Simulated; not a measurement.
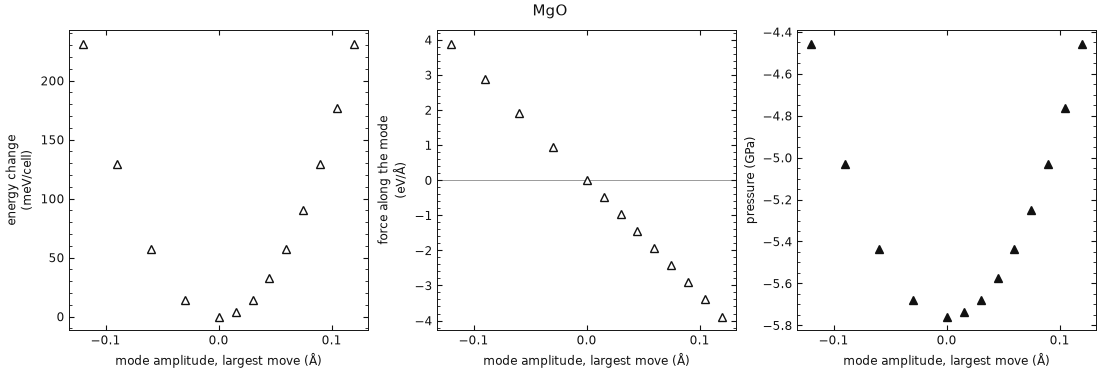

**Figure.** Energy change, force along the mode and pressure against mode amplitude for MgO, space group Fm-3m (No. 225).

The points at mode amplitude −0.09, −0.03, 0.06 and 0.12 follow from computed ones by symmetry.

The energy rises on both sides of the starting structure, which is therefore a minimum along this path. The energy change is 231.2 meV/cell at mode amplitude −0.120 Å and 231.2 meV/cell at 0.120 Å; the lowest computed point is at mode amplitude 0.000 Å (0.0 meV/cell). The force along the mode falls from 3.89 eV/Å at mode amplitude −0.120 Å to −3.89 eV/Å at 0.120 Å, and changes sign near 0.000 Å. The pressure goes from −4.457 GPa at mode amplitude −0.120 Å to −4.457 GPa at 0.120 Å, not monotonically, with a low of −5.758 GPa at 0.000 Å. The harmonic force constant k (E = k x²/2 near the start) is 31.8 eV/Å².

Calculation: a normal mode of the cell frozen into a crystal at growing amplitude, by plane-wave density functional theory with PAW datasets, free energies less that of the undisturbed cell, pressure positive in compression; scalar-relativistic. Level: PBEsol, no spin polarisation.

wave cutoff 420 eV; k mesh 8×8×6; occupations Gaussian; smearing width 0.05 eV; k shift (0, 0, 0) (mesh steps); start as given.

Starting cell:
```yaml
crystal:
  lattice:
    - [0.00000, -2.13515, -2.13515]
    - [0.00000, 2.13515, -2.13515]
    - [4.27030, 0.00000, 0.00000]
  atoms:
    - { symbol: Mg, position: [0.50000, 0.50000, 0.50000] }
    - { symbol: Mg, position: [0.00000, 0.00000, 0.00000] }
    - { symbol: O, position: [0.50000, 0.50000, 0.00000] }
    - { symbol: O, position: [0.00000, 0.00000, 0.50000] }
```

Displacement pattern for amplitude 1 (x, y, z for each atom, in the order of the cell):
| atom | x | y | z |
| --- | --- | --- | --- |
| Mg1 | 0.15 | 0.00 | 0.00 |
| Mg2 | −0.15 | 0.00 | 0.00 |
| O3 | 1.00 | 0.00 | 0.00 |
| O4 | −1.00 | 0.00 | 0.00 |

Keep in mind: reference crystal is not relaxed.

Run times: 9 of the runs behind this (PBEsol single point; inputs of 4 atoms) took 2 to 2.6 s of wall time each (median 2 s), on 2 threads of Arm Neoverse N1. Launch command: `dft run input.yaml --threads 2 --pin off --max-ram 5120MiB --backend cpu --events-out ev --progress --plain --runs-dir out`. The hosts were shared, so the times are rough. The program was a development build.
